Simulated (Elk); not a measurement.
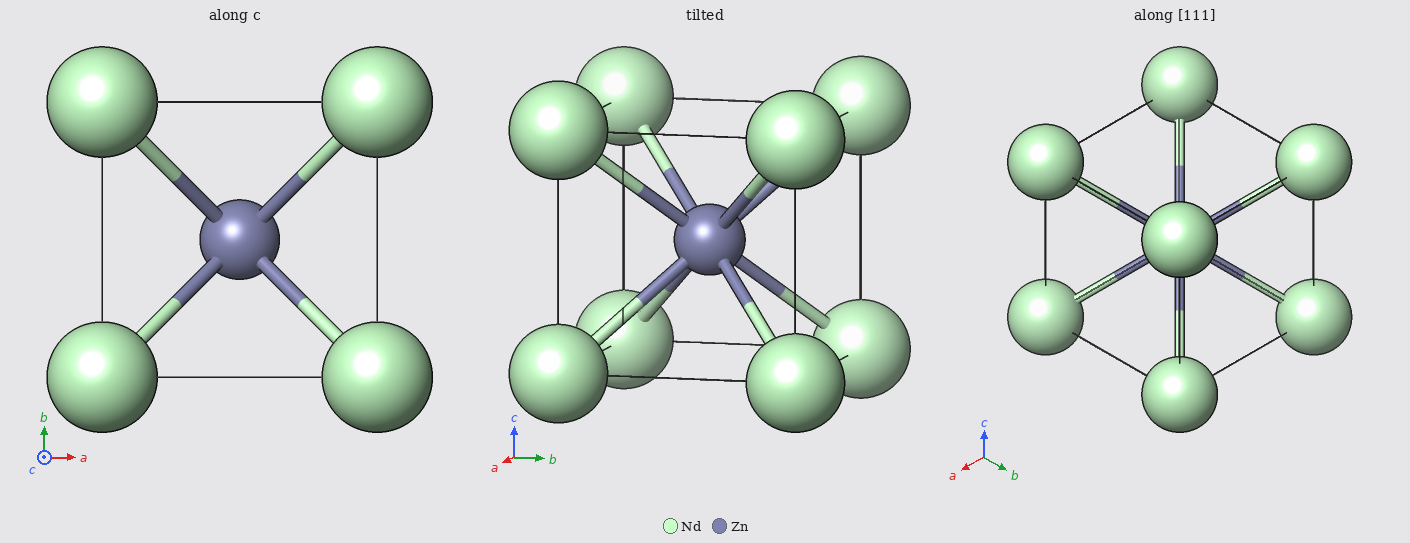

An orthographic ball-and-stick view of the structure, along the c axis, slightly off an axis and along [111]. The lines enclose the conventional unit cell; boundary atoms appear with their images. Cell: a = 3.657 Å, b = 3.657 Å, c = 3.657 Å, α = 90.00°, β = 90.00°, γ = 90.00°.

- The structure is one of NdZn.
- Space group Pm-3m (No. 221), lattice primitive cubic.
- In terms of structure types, this is caesium chloride (CsCl, B2) type.
- The cell holds 2 atoms (1 Nd, 1 Zn), Z = 1.
- The Nd atoms are each bonded to eight Zn in a cubic arrangement at about 3.2 Å. Zn is coordinated by eight Nd in a cubic arrangement at about 3.2 Å.
- The bonds build a three-dimensional framework.

Source of the structure: a structure as deposited in the Crystallography Open Database. Earlier steps of the study may have refined or changed the cell and positions. A calculation with Elk used it as input.

Time and hardware: the Elk run behind this (2 atoms in its input) took 4.6 min of wall time on one thread (processor not recorded). Launch command: `OMP_NUM_THREADS=1 elk`.
